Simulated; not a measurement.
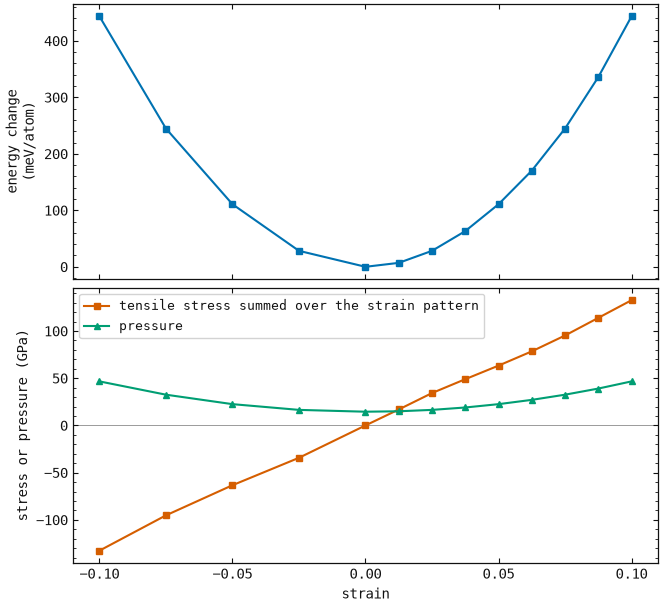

The plot gives the computed energy change, tensile stress summed over the strain pattern and pressure against strain for TaN, space group Fm-3m (No. 225).

Structure:
```yaml
crystal:
  lattice:
    - [0.00000, 2.17900, 2.17900]
    - [2.17900, 0.00000, 2.17900]
    - [2.17900, 2.17900, 0.00000]
  atoms:
    - { symbol: Ta, position: [0.50000, 0.50000, 0.50000] }
    - { symbol: N, position: [0.00000, 0.00000, 0.00000] }
```

Computed with an electronic-structure code: homogeneous strain of a crystal along one Voigt pattern with engineering shear, fractional coordinates fixed, by plane-wave density functional theory with PAW datasets, free energies less that of the undisturbed cell, pressure positive in compression; scalar-relativistic. Level: PBE, no spin polarisation.

wave cutoff 420 eV; k mesh 18×18×18; occupations Gaussian; smearing width 0.02 eV; k shift (0, 0, 0) (mesh steps); start as given; strain pattern (1, -1, 0, 0, 0, 0) (xx yy zz yz xz xy with engineering shear).

The points at strain −0.075, −0.025, 0.05 and 0.1 follow from computed ones by symmetry.

Is the given structure stable along this path?

Yes: the energy rises on both sides of the starting structure, which is therefore a minimum along this path.

What does the tensile stress summed over the strain pattern do across the range?

It rises from −133 GPa at strain −0.1000 to 133 GPa at 0.1000, and changes sign near 0.000.

What does the pressure do across the range?

It goes from 46.6 GPa at strain −0.1000 to 46.6 GPa at 0.1000, not monotonically, with a low of 14.5 GPa at 0.0000.

Caveats: narrow smearing for a metal; reference crystal is not relaxed.

Timing: 9 of the runs behind this (PBE single point; inputs of 2 atoms) took 7.6 to 37 s of wall time each (median 36 s), on one thread of Intel Xeon at 2.5 GHz (Skylake/Cascade Lake). Launch command: `dft run input.yaml --threads 1 --pin off --max-ram 2560MiB --backend cpu --events-out ev --progress --plain --runs-dir out`. The hosts were shared with other jobs. The program was a development build.
